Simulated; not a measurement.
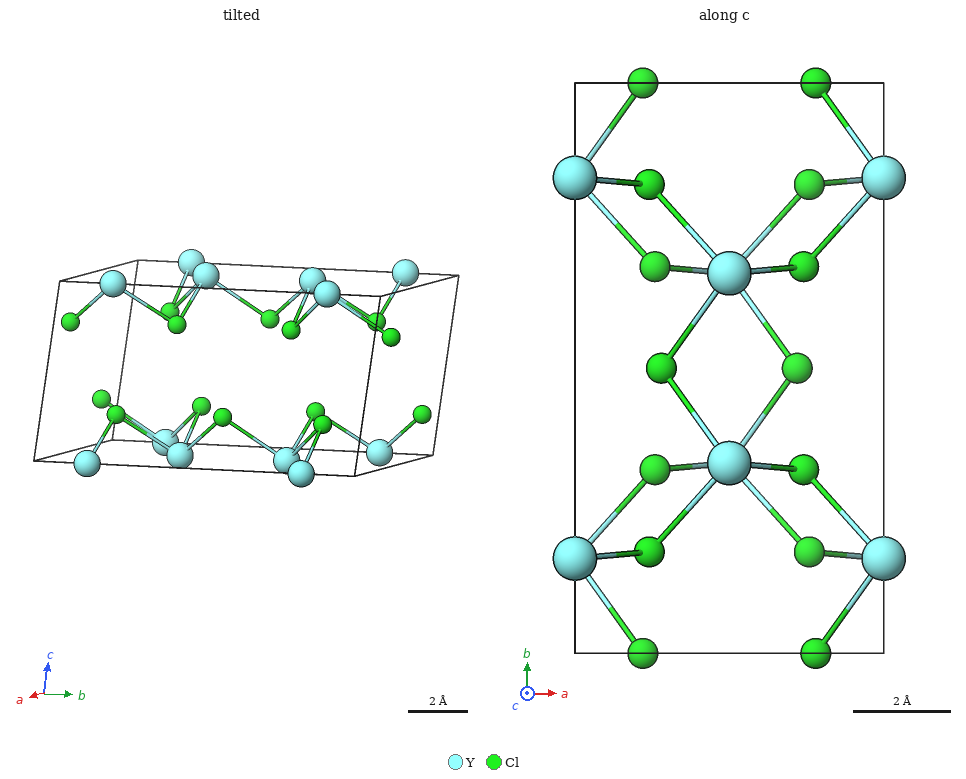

Crystal structure, ball-and-stick style, seen slightly off an axis and along the c axis. The conventional unit cell is outlined; an atom on or near a face, edge or corner is repeated at each equivalent position.

YCl3, space group C2/m (No. 12), a = 6.855 Å, b = 11.826 Å, c = 6.331 Å, α = 90.00°, β = 110.98°, γ = 90.00°. Its origin is a structure as deposited in the Crystallography Open Database. Earlier steps of the study may have refined or changed the cell and positions. It was run through an electronic-structure code as a DFT input.

This one geometry was computed with an electronic-structure code (DFT, plane waves, PAW) at five levels of theory: PBE, PBE with spin-orbit coupling, PBE0, r2SCAN and HSE06.

Question: How does the band gap change with the level of theory?

Answer: PBE with spin-orbit coupling: a gap of 4.51 eV, indirect; PBE: a gap of 4.52 eV, indirect; r2SCAN: a gap of 5.04 eV, indirect; HSE06: a gap of 5.91 eV, indirect; PBE0: a gap of 6.67 eV, indirect.

Question: Collect the results in a table.

Answer:
| level | cutoff (eV) | k-mesh of the run's cell | gap (eV) | pressure (GPa) |
| --- | --- | --- | --- | --- |
| PBE | 420 | 4×4×4 | 4.52 | 1.3 |
| PBE with spin-orbit coupling | 420 | 4×4×4 | 4.51 | 1.3 |
| PBE0 | 420 | 4×4×4 | 6.67 | 0.7 |
| r2SCAN | 500 | 4×4×4 | 5.04 | 0.6 |
| HSE06 | 420 | 4×4×4 | 5.91 | 0.7 |

Gaps are taken on the k-mesh, the band path or extra points of each run.

Timing: 5 timed runs behind this (inputs of 8 atoms) took 6.9 s to 2.5 min of wall time each (median 29 s), on 2 threads of AMD EPYC 7R13 (Zen 3), plus one NVIDIA H100 GPU for 3 of the runs. Of these: PBE band structure, 6.9 s on 2 threads; HSE06 single point, 2.5 min on one NVIDIA H100 GPU, with 2 threads. This isn't a like-for-like benchmark. The hosts were shared, and the program was a development build.
